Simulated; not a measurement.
# W: 8 runs along one coordinate

System: W (Cccm, 8 atoms in the cell).
Method: DFT PBEsol, scalar-relativistic, plane waves, PAW, no spin polarisation.

The 8 runs differ only in the geometry, by a strain of the cell at fixed fractional positions. Against run 5, the strain is εyy = −0.01 η, εyz = η and εzz = −0.01 η. The structure derives from an entry of the Crystallography Open Database.

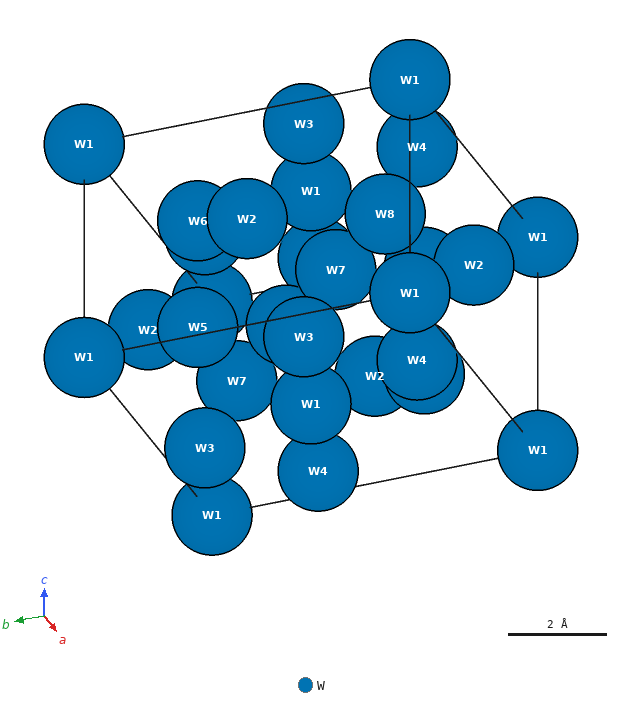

Figure 1. The structure of run 5 (spheres-only view of the cell 2 times as large as that of the calculation, set on its symmetry axes, seen at an oblique angle; atoms are numbered from 1 in the order of the input).

### Input of run 5
```yaml
crystal:
  lattice:
    - [5.0320434147, 0.0, 0.0]
    - [0.0, 5.0320434147, 0.0566104884]
    - [0.0, 0.0566104884, 5.0320434147]
  atoms:
    - { symbol: W, position: [0.0, 0.0, 0.0] }
    - { symbol: W, position: [0.5, 0.5, 0.5] }
    - { symbol: W, position: [0.0, 0.5, 0.25] }
    - { symbol: W, position: [0.0, 0.5, 0.75] }
    - { symbol: W, position: [0.25, 0.0, 0.5] }
    - { symbol: W, position: [0.75, 0.0, 0.5] }
    - { symbol: W, position: [0.5, 0.75, 0.0] }
    - { symbol: W, position: [0.5, 0.25, 0.0] }
basis:
  ecutwfc: 420
kpoints:
  mp_grid: { grid: [8, 8, 8] }
hamiltonian:
  xc: pbesol
scf:
  occupations: { method: gaussian, width: 0.15 }
output:
  forces: true
  stress: true
  eigenvalues: true
```

Command:
```bash
dft run input.yaml --threads 2 --pin off --max-ram 5120MiB --backend cpu --events-out ev --progress --plain --runs-dir out
```

Run 7 differs from it as follows:
```diff
-    - [0.0, 5.0320434147, 0.0566104884]
-    - [0.0, 0.0566104884, 5.0320434147]
+    - [0.0, 5.0320434147, 0.1132209768]
+    - [0.0, 0.1132209768, 5.0320434147]
```

### Results, with one run withheld

| run | strain parameter η (%) | free energy per atom, from the lowest run given (meV) | pressure (GPa) |
| --- | --- | --- | --- |
| 1 | −4.1255 | 18.44 | 0.56 |
| 2 | −2.6253 | 4.38 | 0.14 |
| 3 | −0.7501 | 0.00 | 0.01 |
| 4 | −0.3750 | 0.88 | 0.03 |
| 5 | 0.0000 | 2.34 | 0.08 |
| 6 | 0.7501 | 7.01 | 0.21 |
| 7 | 1.1251 | ? | ? |
| 8 | 1.5002 | 14.03 | 0.43 |

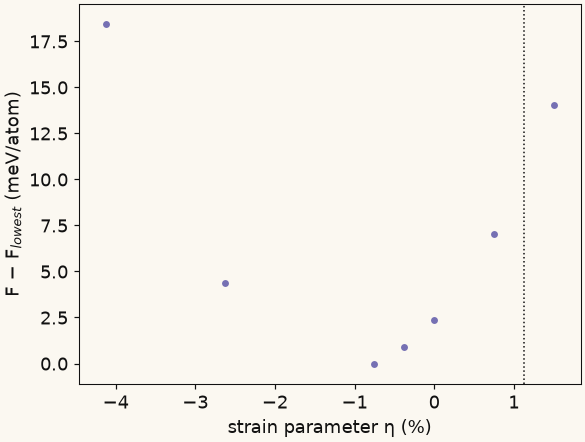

Figure 2. Free energy per atom of the runs given; the dotted line marks run 7.

What should run 7 give?

A cubic polynomial in the coordinate, fitted to the 7 runs given, misses them by at most 0.01 meV per atom. With x = η + 0.8037, it reads F = −0.079415 + 1.3399 x + 2.0783 x² − 0.0010013 x³ (meV per atom). At run 7 it gives 10.23 meV per atom, and the run itself gives 10.22. The fit has its minimum at η = −1.1260 %.

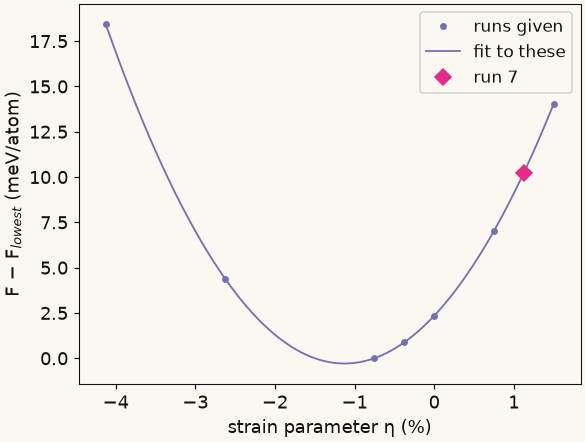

Figure 3. The fit and the withheld run.

### Output, shortened to warnings, some set-up lines, iterations and results (run 7)
```
Basis set: ecut = 420 eV, 2499 PW (Γ), exchange–correlation on 72×72×72 points (8 copies of the dense FFT grid, shifted against one another)
Symmetry: 8 space group operations
k-points: 105 of 512
Initial density: superposition of atomic densities (neutral atoms: chi_scale 0, normalization atom), corrected by the library's trained network
[...]
SCF iter   1: F=—  HF=-82051.720282 eV  |F-HF|=—  |Δ(HF+E_count)|=         —  Δρ=5.03e-3  dr2=2.46e-2  ethr=1.77e-3  ⟨swp⟩=4.2  Hψ=26533  notcnv=0
SCF iter   2: F=—  HF=-82051.715175 eV  |F-HF|=—  |Δ(HF+E_count)|=   5.11e-3  Δρ=2.75e-3  dr2=4.86e-3  ethr=2.20e-5  ⟨swp⟩=1.4  Hψ=8353  notcnv=0
SCF iter   3: F=—  HF=-82051.713919 eV  |F-HF|=—  |Δ(HF+E_count)|=   1.26e-3  Δρ=7.58e-4  dr2=7.24e-4  ethr=4.34e-6  ⟨swp⟩=2.1  Hψ=8662  notcnv=0
SCF iter   4: F=—  HF=-82051.713772 eV  |F-HF|=—  |Δ(HF+E_count)|=   1.48e-4  Δρ=1.07e-4  dr2=7.85e-6  ethr=6.47e-7  ⟨swp⟩=2.0  Hψ=9146  notcnv=0
SCF iter   5: F=—  HF=-82051.713684 eV  |F-HF|=—  |Δ(HF+E_count)|=   8.78e-5  Δρ=1.78e-5  dr2=6.54e-7  ethr=7.01e-9  ⟨swp⟩=2.3  Hψ=11149  notcnv=0
SCF iter   6: F=-82051.713684 eV  HF=-82051.713684 eV  |F-HF|=6.25e-8  |Δ(HF+E_count)|=   9.17e-8  Δρ=5.12e-6  dr2=7.47e-8  ethr=8.93e-11  ⟨swp⟩=9.8  Hψ=29502  notcnv=0
SCF 1 converged in 6 iterations: F = -82051.713684 eV  dr2 = 7.47e-8
SCF converged after 6 iterations
Free energy (F): -82051.713684 eV
Harris-Foulkes:  -82051.713684 eV  (|F-HF|=6.25e-8)
Internal energy: -82051.688764 eV  (E = F + TS)
E sigma→0 (E₀):  -82051.701224 eV
Entropy (-TS):   -0.024920 eV (-3.115 meV/atom)
Fermi energy:    22.119082 eV
--- Per-component energies (eV) ---
  E_band       = -681.273213
  E_kinetic    = 3603.442317
  E_local      = -4896.352857  (includes V_loc(G=0)·N_el)
  E_nonlocal   = 25.703362
  E_hartree    = 1756.425816
  E_xc         = -2122.267191
  E_vxc        = -1909.719532  (∫ρ·V_xc dr)
  E_paw        = -67488.794371  (= ΣΔE_a)
  E_vpaw       = -1017.196436  (= ΣTr[D̂ρ^β])
  E_aug_tail   = -0.000503  (compensation charges beyond the density's cutoff)
  E_ewald      = -12931.619674
  E_core_change = 1.774337  (= ΣΔE_core)
  E_smearing   = -0.024920  (= −TS)
  E_closure    = 0.000000  (closes the sum)
  Σ components = -82051.713684   (vs F -82051.713684, Δ=0.00e0)
--- Forces (eV/Å), atoms counted from 1 ---
  atom   1  W      0.00000000     0.00000000     0.00000000
  atom   2  W      0.00000000     0.00000000    -0.00000000
  atom   3  W     -0.00000000     0.02103188     0.00783553
  atom   4  W      0.00000000    -0.02103188    -0.00783553
  atom   5  W      0.00000000    -0.00000000     0.00000000
  atom   6  W     -0.00000000     0.00000000     0.00000000
  atom   7  W     -0.00000000     0.00783553     0.02103188
  atom   8  W      0.00000000    -0.00783553    -0.02103188
  max |Σ_I F_I| component: 6.94e-18 eV/Å
--- Stress (GPa, compression-positive) ---
       -0.008625      -0.000000       0.000000
       -0.000000       0.472055      -4.695512
       -0.000000      -4.695512       0.472055
  P = ⅓ Tr σ = 0.3118 GPa (3.118 kbar)
```

Notes: Spin–orbit coupling is left out, which matters for W.

Time and hardware: 8 timed runs behind this (PBEsol single point; inputs of 8 atoms) needed 40 to 46 s of wall time each (median 43 s), on 2 threads of Intel Xeon at 2.5 GHz (Skylake/Cascade Lake). The hosts were shared with other jobs. The program was a development build.
